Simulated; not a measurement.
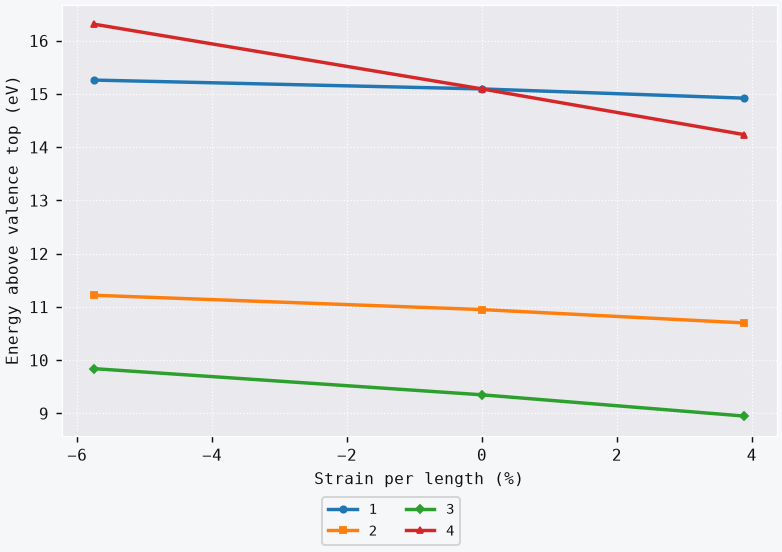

Lowest conduction level at each named k point, counted from the valence-band top at Γ. The curves are numbered.

System: rocksalt LiF, space group Fm-3m, 2 atoms in the primitive cell, relaxed with r2SCAN; unstrained, cubic a = 3.990 Å. The cell is strained along z with the other two lengths held; symmetry fixes the atoms. Points keep the names of the unstrained cell; those that the strain makes unlike carry their directions on the cubic axes x, y, z. Level of theory: PBE, built-in PAW set, no spin polarisation, no spin-orbit coupling, 10×10×10 k mesh, 420 eV cutoff, Fermi-Dirac smearing of 0.02 eV.

**Which curve belongs to which k point: L, X [001], X [100]/[010] and Γ?**

1 is X [100]/[010]; 2 is L; 3 is Γ; 4 is X [001]. Γ falls by 0.89 eV, L falls by 0.52 eV, X [100]/[010] falls by 0.34 eV and X [001] falls by 2.07 eV.

**Which of these conduction levels is lowest, and does that change?**

The lowest is the one at Γ, over the whole range, so among these points the gap stays direct.

The strain splits the threefold valence top at Γ, and levels count from its highest part. LDA, GGA and most meta-GGA functionals understate gaps. The usual form of LiF is rocksalt.

Run times: 3 timed runs behind this (PBE single point; inputs of 2 atoms) took 0.32 to 0.69 s of wall time each, on 4 threads of Arm Neoverse N1 or Intel Xeon 6975P-C (Granite Rapids). Launch command: `dft run input.yaml --threads 4 --pin off --max-ram 5529MiB --backend cpu --events-out ev --progress --plain --runs-dir out`. The hosts were shared, and the program was a development build.
